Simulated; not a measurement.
## Electronic structure of BN in real space

```yaml
crystal:
  lattice:
    - [3.75966, 2.17064, 0.00000]
    - [-1.25322, 2.17064, 0.00000]
    - [-0.62673, -0.36185, 13.23369]
  atoms:
    - { symbol: B, position: [0.72918, 0.50000, 0.87500] }
    - { symbol: B, position: [0.22918, 0.00000, 0.87500] }
    - { symbol: B, position: [0.64583, 0.50000, 0.37500] }
    - { symbol: B, position: [0.14583, 0.00000, 0.37500] }
    - { symbol: B, position: [0.77082, 0.00000, 0.12500] }
    - { symbol: B, position: [0.27082, 0.50000, 0.12500] }
    - { symbol: B, position: [0.85417, 0.00000, 0.62500] }
    - { symbol: B, position: [0.35417, 0.50000, 0.62500] }
    - { symbol: N, position: [0.60415, 0.50000, 0.12500] }
    - { symbol: N, position: [0.10415, 0.00000, 0.12500] }
    - { symbol: N, position: [0.68750, 0.50000, 0.62500] }
    - { symbol: N, position: [0.18750, 0.00000, 0.62500] }
    - { symbol: N, position: [0.89585, 0.00000, 0.87500] }
    - { symbol: N, position: [0.39585, 0.50000, 0.87500] }
    - { symbol: N, position: [0.81250, 0.00000, 0.37500] }
    - { symbol: N, position: [0.31250, 0.50000, 0.37500] }
```

Space group C2/m.

Theory: DFT PBE+D3(BJ), scalar-relativistic, plane waves, PAW.

The density is the valence pseudo-density of a PAW calculation; it isn't the true density close to the nuclei.

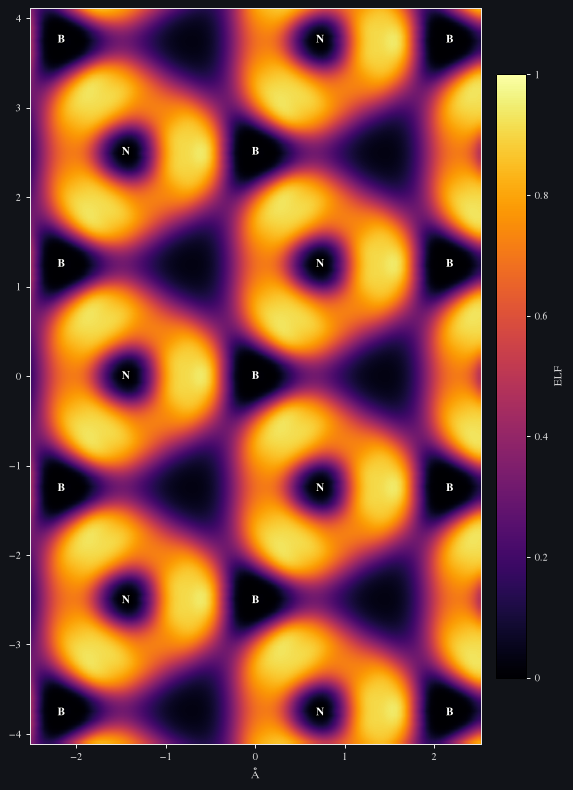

Figure 1. ELF on the (001) plane of the conventional cell.

Question: Describe what can be read from this map.

Answer:
- Atoms in the plane: B and N.
- B–N (1.45 Å): the ELF peaks at about 0.95 between the atoms; a polar covalent bond.

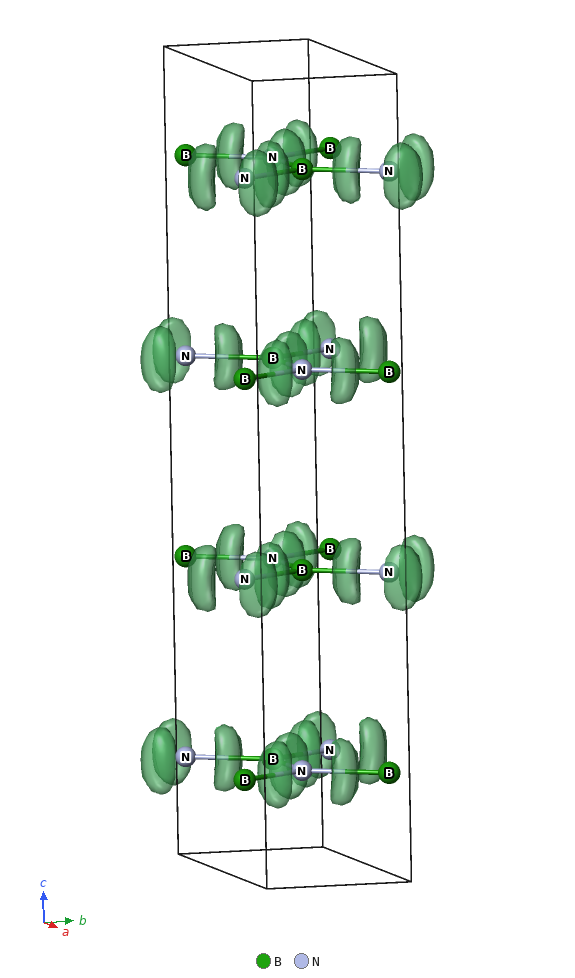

Figure 2. Isosurface of the ELF at 0.85 (green), seen slightly off an axis. Core shells and regions of very low density are left out. Sticks mark near contacts.

Question: Identify the bonds, lone pairs and shells in this picture.

Answer: At this value the surface marks out 24 regions between bonded B–N atoms (shared pairs), counted in one cell of 16 atoms. Regions shared between cells count once.

Question: Metal or insulator at this level of theory?

Answer: It is gapped, with a Kohn–Sham gap of 4.0 eV at the computed k-points (the band edges may lie off the mesh, which would make the gap smaller).

Timing: a run of the PBE+D3(BJ) single point behind this (8 atoms in its input) took 3.7 s on 2 threads of Arm Neoverse V1, with a peak memory of 0.37 GiB. Launch command: `dft run input.yaml --threads 2 --pin off --max-ram 5120MiB --backend cpu --events-out ev --progress --plain --runs-dir out`. The host was shared with other jobs. The program was a development build.
